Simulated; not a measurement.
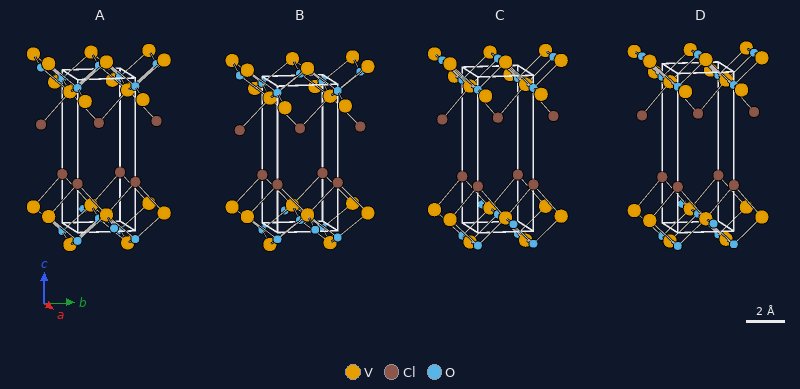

4 geometries from one relaxation of a crystal of VClO (set up in Pmmn), in shuffled order. The picture is a ball-and-stick view of the cell of the calculation, seen from a free direction.

These are results of DFT, PAW plane waves, PBE, not measurements. Set-up: plane-wave cutoff 420 eV; k-point mesh 5 × 6 × 3; occupations cold; smearing width 0.0253 eV; no spin polarisation; cell and atoms relaxed; at most 40 steps.

**Put them in the order of the run, from the start to the converged end.**

B, A, C, D. They are steps 0, 1, 4, 19, at +0.876 eV per cell of the calculation, +0.645 eV per cell of the calculation, +60.3 meV per cell of the calculation relative to the last. Over 13 accepted moves (19 points after the start) the energy falls by 0.876 eV per cell of the calculation. Largest force component: 0.78 eV/Å at the start, 0.00054 eV/Å at the end. Pressure: −1.88 GPa at the start and 0.01 GPa at the end. The line search rejected the trial steps at points 3, 16 of the run, counted from 0. The SCF was repeated 4 times at an unchanged geometry on a basis and grid sized afresh for the cell, which shifted the energy by 6.0 meV per cell of the calculation at most. The largest moves relative to the cell, 0.34 Å, are those of Cl atoms. Largest moves by element: Cl 0.34 Å, O 0.32 Å, V 0.28 Å. Cell: a 3.779 → 3.858 Å (+2.1 %), b 3.299 → 3.067 Å (−7.0 %), c 7.907 → 8.597 Å (+8.7 %). Volume +3.2 %. Some distances before and after: V–V 3.096 → 2.843 Å, O–V 1.967 → 1.929 Å, Cl–V 2.358 → 2.341 Å, O–V 2.082 → 2.092 Å. Among the angles between lasting bonds that change: O–V–O 147.8° → 179.7°, V–O–V 147.8° → 179.7°, Cl–V–O 101.4° → 89.9°. The space group stays Pmmn (No. 59).

The run behind this (6 atoms in its input) took 61 s on one thread (processor not recorded). Command: `dft run input.yaml --threads 1 --pin off --max-ram 2560MiB --backend cpu --events-out ev --progress --plain --runs-dir out`. The program was a development build.
